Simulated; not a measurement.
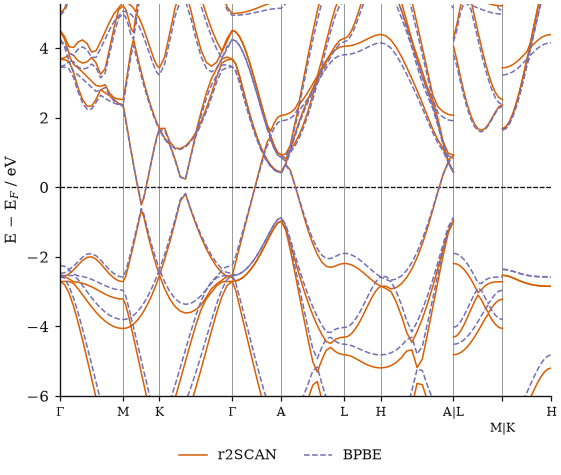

Band structures of AlB2-type ZrB₂, space group P6/mmm, 3 atoms in the cell (a = 3.170 Å, c = 3.533 Å (hexagonal axes)), by two methods on the same cell. Each is counted from its own Fermi level.

What changes from one method to the other?

Answer. Both give a metal. Levels within 1 eV of the Fermi level in either run differ by 0.05 eV on average and by 0.10 eV at most (between Γ and A). Filled levels 1 to 5 eV under it lie 0.23 eV deeper on average in r2SCAN than in BPBE.

Settings. r2SCAN: built-in PAW, no spin polarisation, no spin-orbit coupling, 10×10×8 k mesh, 500 eV cutoff, Fermi-Dirac smearing of 0.05 eV. BPBE: built-in PAW, no spin polarisation, no spin-orbit coupling, 10×10×8 k mesh, 420 eV cutoff, Fermi-Dirac smearing of 0.05 eV.

The PAW data sets were made with another functional.

Wall time of the runs with 3 atoms in the input: BPBE band structure, 1.9 s on 2 threads of Arm Neoverse V1; r2SCAN band structure, 3.9 s on 2 threads of Arm Neoverse V2. This isn't a like-for-like benchmark. The hosts were shared, so the times are rough. The program was a development build.
